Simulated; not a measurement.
```yaml
crystal:
  lattice:
    - [4.86707, 0.00000, 0.00000]
    - [0.00000, 0.00000, -4.86707]
    - [0.00000, 4.86707, 0.00000]
  atoms:
    - { symbol: Hf, position: [0.50000, 0.50000, 0.00000] }
    - { symbol: Hf, position: [0.00000, 0.50000, 0.50000] }
    - { symbol: Hf, position: [0.00000, 0.00000, 0.00000] }
    - { symbol: Hf, position: [0.50000, 0.00000, 0.50000] }
    - { symbol: N, position: [0.75000, 0.75000, 0.25000] }
    - { symbol: N, position: [0.25000, 0.75000, 0.75000] }
    - { symbol: N, position: [0.25000, 0.25000, 0.25000] }
    - { symbol: N, position: [0.75000, 0.25000, 0.75000] }
```

Space group F-43m; a structure from a database of computed crystals, not necessarily the ambient phase; computed without spin polarisation.

Theory: DFT PBEsol, scalar-relativistic, plane waves, PAW.

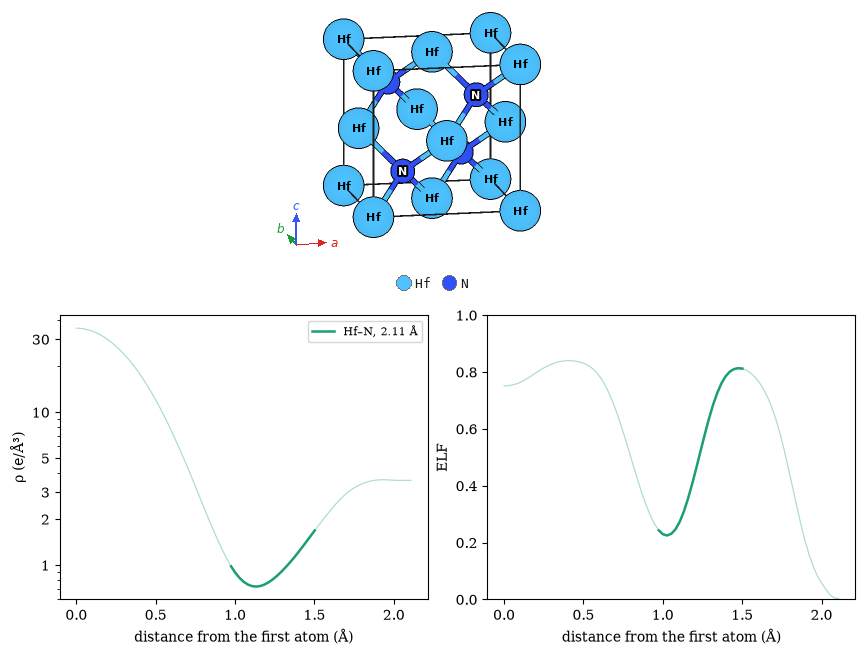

HfN. Valence pseudo-density and electron localisation function along straight lines between neighbouring atoms. Thin, pale parts lie inside the atomic spheres. The structure is drawn too.

Core electrons are frozen (PAW), and the valence fields are smoothed inside the atomic spheres.

Q: What can be read from the curves?

A: Hf–N (2.11 Å): ρ is about 0.78 e/Å³ halfway; the ELF peaks at about 0.80 in the valence shell of N, 0.6 Å from its nucleus, and drops to about 0.25 between the two atoms (no localised pair shows between them).

Time and hardware: the PBEsol single point behind this (2 atoms in its input) took 47 s of wall time on one thread of Intel Xeon at 2.5 GHz (Skylake/Cascade Lake), with a peak memory of 0.53 GiB. The command was `dft run input.yaml --threads 1 --pin off --max-ram 2560MiB --backend cpu --events-out ev --progress --plain --runs-dir out`. The host was shared, so the time is rough. The program was a development build.
